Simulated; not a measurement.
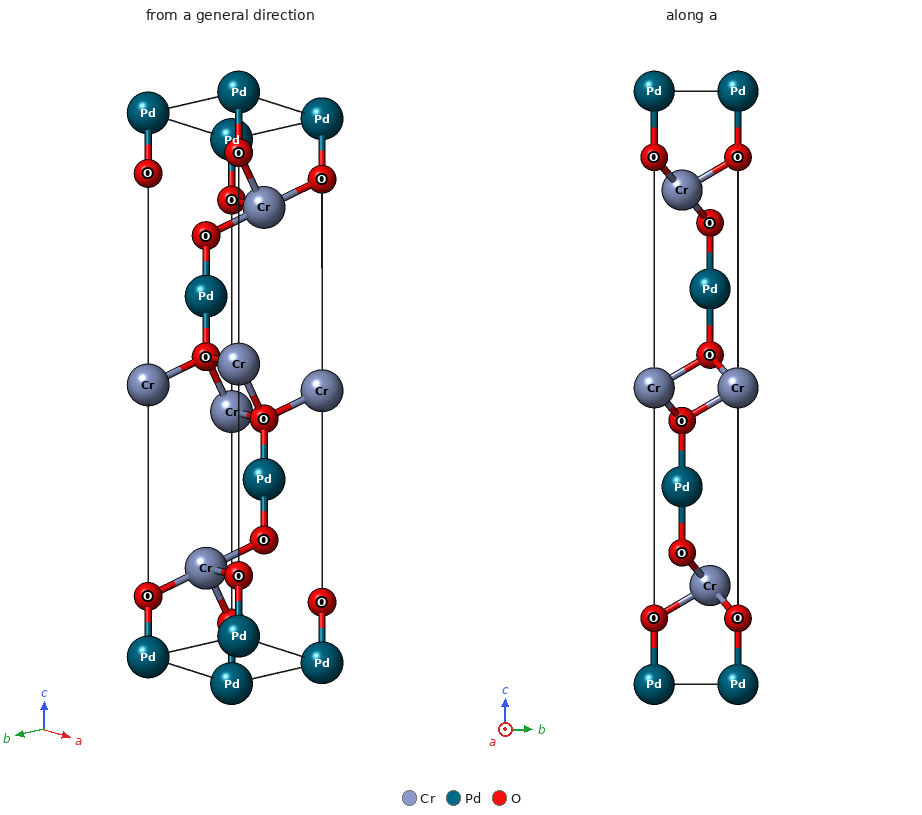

Ball-and-stick representation of a periodic structure, projected from a general direction and along the a axis. One conventional unit cell is framed, with atoms on its boundary repeated.

Lattice: a = 2.73 Å, b = 2.73 Å, c = 16.76 Å, α = 90.00°, β = 90.00°, γ = 120.00°.

Pairs joined by sticks: Cr–O up to 2.31 Å, O–Pd up to 2.35 Å (cut-off distances).

**What is the chemical formula?**

CrPdO2. The cell holds 3 Cr, 3 Pd, 6 O, counting shared atoms by their share.

**What kind of lattice is this?**

Rhombohedral (trigonal R) lattice; the crystal system is trigonal.

**Name the structure type.**

Delafossite (3R) type.

**What is O bonded to?**

Each O has three Cr and one Pd in a distorted tetrahedral arrangement (about 1.8 Å to Cr, 1.9 Å to Pd).

Its origin is a structure listed in the Materials Project. Earlier steps of the study, as a rule a relaxation of our own, may have changed the cell and positions, so they can lie some per cent off the listed ones. A calculation with the program used it as input.

At this level of theory the run's own cell isn't at rest (compressed, at 79 GPa and force components up to 0.8 eV/Å), so its distances can differ from those at equilibrium, the more so the softer the solid.

The PBE single point behind this (8 atoms in its input) took 76 s of wall time on one thread of Intel Xeon Platinum 8581C (Emerald Rapids), with a peak memory of 1.4 GiB. Launch command: `dft run input.yaml --threads 1 --pin off --max-ram 2560MiB --backend cpu --events-out ev --progress --plain --runs-dir out`. The host was shared, and the program was a development build.
